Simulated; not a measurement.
## Geometry relaxation, with input and output: Ta (part 4 of 4)

Continued. System: Ta (slab, 26 atoms in the cell). Method: DFT PBE, scalar-relativistic, plane waves, PAW, no spin polarisation; cutoff 420 eV, 2×10×1 k-mesh, Gaussian smearing of 0.1 eV. The structure derives from an entry of the Crystallography Open Database. The input holds or restrains some coordinates. It belongs to a series of runs on one base structure; here: stripe over 2 of 6 cells, two steps.

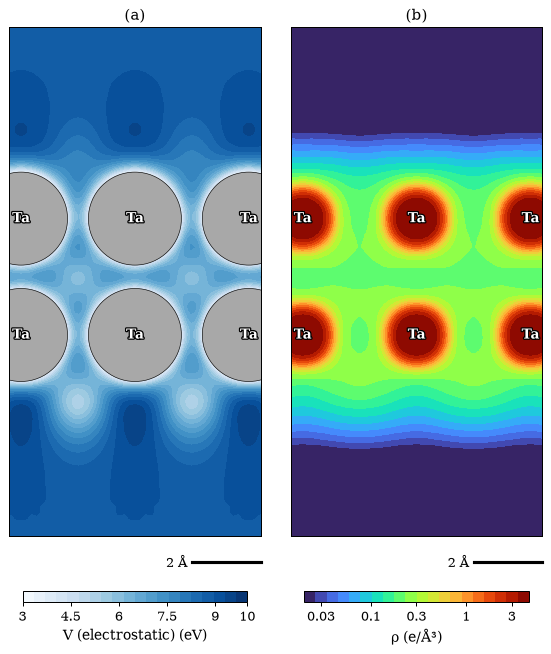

*(a) electrostatic potential energy of an electron; (b) valence charge density (pseudo) on the (100) plane of the calculation cell, a cut from vacuum to vacuum. Grey discs, where drawn, cover atomic cores.*

Atoms in the plane: Ta. The density dies away to nearly zero in the vacuum.

Key numbers

- outcome: converged under the restraints of the input
- electrons treated: 338
- free energy: −258215.7380 eV
- Fermi energy: 5.015 eV
- gap on the k-point mesh: none (metallic)
- final volume: 1231.69 Å³
- largest force (length of the vector) at the end, held atoms and coordinates included: 1.539 eV/Å
- hardware: 4 threads of Intel Xeon (Sapphire Rapids), 32 GiB of memory available, shared host
- wall time: 7.8 min (CPU time 30 min)
- peak memory: 5.3 GiB

Notes

Warnings of the run: the density in the vacuum is higher than it should be, so vacuum levels may be off; the exchange-correlation potential is rough where the density is thin. Spin–orbit coupling is left out, which matters for Ta.
